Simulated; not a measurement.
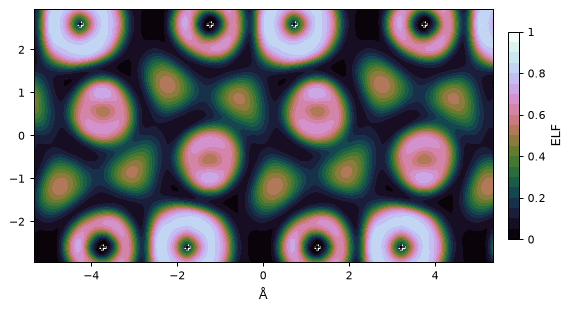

The electron localisation function on a plane through atoms (crosses mark nuclei in the plane).

Method: DFT r2SCAN, scalar-relativistic, plane waves, PAW.

Candidates:
A. InGaP2, a = 4.05 Å, b = 4.05 Å, c = 19.90 Å, α = 90.00°, β = 90.00°, γ = 120.00°. Space group R3m; a cell that goes back to a database of computed crystals (as listed there, or changed since), not necessarily the ambient phase.
B. TiO, a = 4.99 Å, b = 4.99 Å, c = 2.87 Å, α = 90.00°, β = 90.00°, γ = 120.00°. Space group P-62m; a cell that goes back to a database of computed crystals (as listed there, or changed since), not necessarily the ambient phase; computed without spin polarisation.
C. Ti3AlC2, a = 3.07 Å, b = 3.07 Å, c = 18.63 Å, α = 90.00°, β = 90.00°, γ = 120.00°. Space group P6₃/mmc; computed without spin polarisation.

**Which system is this?**

Candidate B: TiO on the (011) plane of the conventional cell, which holds Ti and O. Ti–O (1.97 Å): the ELF peaks at about 0.85 in the valence shell of O, 0.6 Å from its nucleus, and is about 0.20 at the midpoint; no localised pair shows between them.

Wall-clock times: r2SCAN cell relaxation (12 atoms), 79 s on 2 threads; r2SCAN single point (2 runs, 4 to 6 atoms), 91 s to 2.1 min each on one thread. They ran on Intel Xeon at 2.5 GHz (Skylake/Cascade Lake) or virtual AMD Turin (Zen 5). This isn't a like-for-like benchmark. The hosts were shared with other jobs. The program was a development build.
